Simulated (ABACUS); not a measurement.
# MnBr₂: 7 runs along one coordinate

System: MnBr₂ (P-3m1, 3 atoms in the cell).
Method: Kohn-Sham DFT of a periodic cell, PBE, PseudoDojo NC SR 0.4.1 PBE standard, spin-polarised (ABACUS 3.10.1).

The 7 runs differ only in the geometry, by an even scaling of the cell at fixed fractional positions. The structure derives from an entry of the Crystallography Open Database.

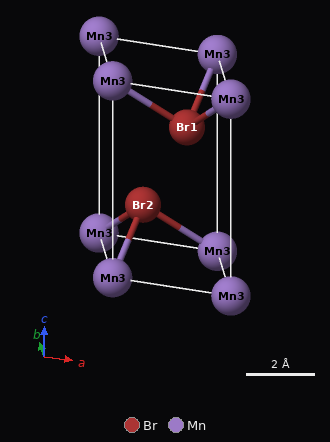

Figure 1. The structure of run 4 (ball-and-stick view of the cell of the calculation, seen at an oblique angle; atoms are numbered from 1 in the order of the input).

**Input file of run 4**
```
INPUT_PARAMETERS
suffix              MnBr2
calculation         scf
basis_type          pw
pseudo_dir          ./
symmetry            1
dft_functional      pbe
ecutwfc             97
pseudo_rcut         10
nspin               2
nbands              21
ks_solver           dav
smearing_method     fd
smearing_sigma      0.00367493
scf_thr             1e-08
scf_nmax            100
mixing_type         broyden
mixing_beta         0.4
cal_force           1
cal_stress          1
kpar                4
```

**File STRU of run 4**
```
ATOMIC_SPECIES
Br 79.9040 Br.upf
Mn 54.9380 Mn.upf

LATTICE_CONSTANT
1.8897261246

LATTICE_VECTORS
3.8200000000 0.0000000000 0.0000000000
-1.9100000000 3.3082170425 0.0000000000
0.0000000000 0.0000000000 6.1900000000

ATOMIC_POSITIONS
Direct

Br
0.0
2
0.6666666667 0.3333333333 0.7500000000 1 1 1 mag 0
0.3333333333 0.6666666667 0.2500000000 1 1 1 mag 0

Mn
0.0
1
0.0000000000 0.0000000000 0.0000000000 1 1 1 mag 4
```

**File KPT of run 4**
```
K_POINTS
0
Gamma
8 8 5 0 0 0
```

Command:
```bash
OMP_NUM_THREADS=1 mpirun -np 4 abacus > log
```

Run 5 differs from it as follows:
```diff
-3.8200000000 0.0000000000 0.0000000000
--1.9100000000 3.3082170425 0.0000000000
-0.0000000000 0.0000000000 6.1900000000
+3.8452987505 0.0000000000 0.0000000000
+-1.9226493753 3.3301264031 0.0000000000
+0.0000000000 0.0000000000 6.2309945722
```

**Results, with one run withheld**

```tsv
run	volume per atom (Å³)	free energy per atom, from the lowest run given (meV)	pressure (GPa)	gap on the mesh (eV)
1	24.511	30.07	4.55	1.33
2	25.032	17.27	3.33	1.42
3	25.554	8.22	2.24	1.50
4	26.075	2.55	1.26	1.57
5	26.597	?	?	?
6	27.118	0.00	−0.41	1.71
7	27.640	2.54	−1.13	1.77
```

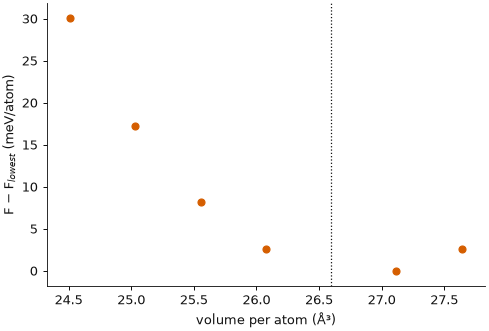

Figure 2. Free energy per atom of the runs given; the dotted line marks run 5.

Fit the runs given and predict run 5.

A cubic polynomial in V^(−2/3) (the Birch–Murnaghan form), fitted to the 6 runs given, misses them by under 0.01 meV per atom. With x = V^(−2/3) − 0.11409 Å⁻², it reads F = 3.6275 + 3166.3 x + 6.3066e+05 x² + 1.3388e+06 x³ (meV per atom). At run 5 it gives −0.09 meV per atom, and the run itself gives −0.09. The slope of the fit gives a pressure −dF/dV of 0.38 GPa there, and the run prints 0.38 GPa. The fit has its minimum at 26.837 Å³ per atom, where V d²F/dV² gives 41 GPa. Cell shape and fractional positions are held, so this is the stiffness under even scaling; the relaxed bulk modulus wasn't computed and can be far lower in a crystal of layers, chains or molecules like this one. The gap on the mesh goes, without turning, from 1.33 eV in run 1 to 1.77 eV in run 7; run 5 has 1.64 eV. These are gaps of this functional on this mesh, which can miss the band edges; they aren't the measured gap.

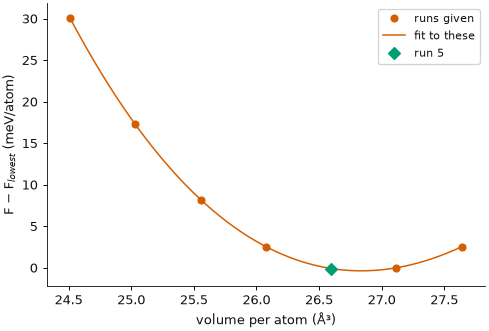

Figure 3. The fit and the withheld run.

**Some lines of the output (run 5)**
```
[...]
 E_Fermi        0.4157036549         5.6559383865
 E_Fermi        0.4185852009         5.6951438313
 E_Fermi        0.4211824896         5.7304817565
 E_Fermi        0.4230442256         5.7558119746
 E_Fermi        0.4226125506         5.7499387340
 E_Fermi        0.4221741415         5.7439738728
 E_Fermi        0.4223670030         5.7465978886
 E_Fermi        0.4224057448         5.7471249971
 E_KS(sigma->0) -280.9546837516      -3822.5845788094
 E_Fermi        0.4224007875         5.7470575495
 final etot is -3822.5845788 eV
 EFERMI = 5.7470575495 eV
 TOTAL-PRESSURE: 3.768951 KBAR
 !FINAL_ETOT_IS -3822.5845788135802650 eV
```

Time and hardware: 7 timed runs behind this (PBE equation of state; inputs of 3 atoms) needed 25 to 31 s of wall time each (median 30 s), on 4 MPI ranks of AMD EPYC 9R45 (Zen 5). The hosts were shared with other jobs, which can slow a run.
